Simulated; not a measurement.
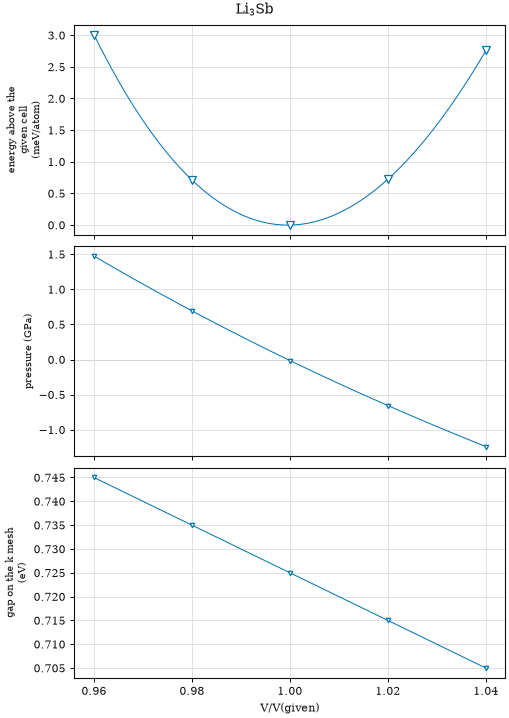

The plot gives the computed energy above the given cell, pressure and gap on the k mesh against V/V(given) for Li₃Sb, space group Fm-3m (No. 225).

Cell as given: a = 4.588 Å, b = 4.588 Å, c = 4.588 Å, α = 60.00°, β = 60.00°, γ = 60.00°; 4 atoms.

How it was computed, with an electronic-structure code: plane-wave density functional theory, PAW datasets, Gaussian smearing 0.05 eV: equation of state, the given cell scaled in volume with shape and atoms relaxed at each volume (as far as symmetry leaves them free); third-order Birch-Murnaghan fit. Level: PBEsol, no spin polarisation.

- PAW set: soft_2
- wave cutoff: 420 eV
- k mesh: 8×8×8
- symmetry use: detected

V(given) is 17.07 Å³/atom.

**How stiff is the solid, and where is its volume at rest?**

A third-order Birch–Murnaghan fit gives V0 = 17.07 Å³/atom, B0 = 33.8 GPa and B′ = 3.8.

**How does the pressure vary with V/V(given)?**

It falls from 1.475 GPa at V/V(given) 0.96 to −1.240 GPa at 1.04, and changes sign near 1.00.

**How does the gap on the k mesh respond?**

It stays open and runs from 0.745 eV at V/V(given) 0.96 to 0.705 eV at 1.04.

Time and hardware: 5 of the runs behind this (PBEsol single point; inputs of 4 atoms) took 1.1 to 5.1 s of wall time each (median 1.2 s), on 4 threads (processor not recorded). The program was a development build.
